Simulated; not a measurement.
Convergence test: the plane-wave cutoff (density cutoff scaled with it) is varied and all else is held.
- system: CdTe (P3_121, 6 atoms in the cell)
- method: DFT PBE, scalar-relativistic, plane waves, PAW; 12×12×4 k-mesh, Gaussian smearing of 0.1 eV
ΔE is the free energy less its value at the largest setting, 850 eV.
Dashed lines or grey bands mark the tolerance: 1 meV/atom and 0.1 GPa.
On logarithmic panels, open markers lie below the reference value and filled ones above.
The pressure holds the program's Pulay correction for the finite basis; without it, low cutoffs would be much further off.
Values: 150 eV, 200 eV, 250 eV, 300 eV, 350 eV, 380 eV, 420 eV, 460 eV, 520 eV, 600 eV, 700 eV and 850 eV.

**How do the results converge (to 1 meV/atom and 0.1 GPa)?**

The free energy is within 1 meV/atom of the largest setting's value from 460 eV on. It is off by 66000 meV/atom at 150 eV, 91 meV/atom at 300 eV and 1.7 meV/atom at 420 eV (always above it). The pressure is within 0.1 GPa of the largest setting's value from 300 eV on. It is off by 4.8 GPa at 150 eV, 2.4 GPa at 200 eV and 0.39 GPa at 250 eV. The smaller bases give higher energies, which fall towards the limit as the basis grows.

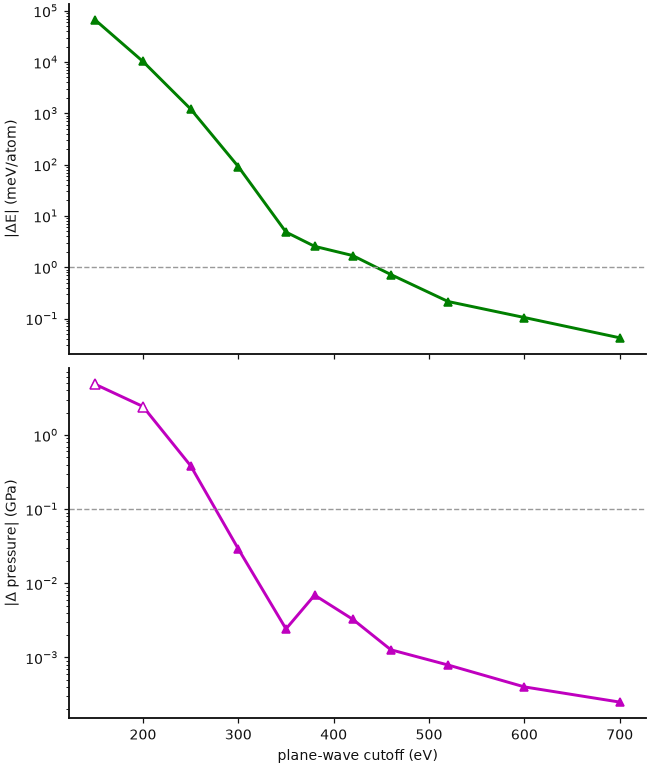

Time and hardware: 12 timed runs behind this (PBE single point; inputs of 6 atoms) took 19 s to 2.4 min of wall time each (median 55 s), on one thread of Intel Xeon Platinum 8259CL (Skylake/Cascade Lake). Launch command: `dft run input.yaml --threads 1 --pin off --max-ram 2560MiB --backend cpu --events-out ev --progress --plain --runs-dir out`. The hosts were shared with other jobs. The program was a development build.
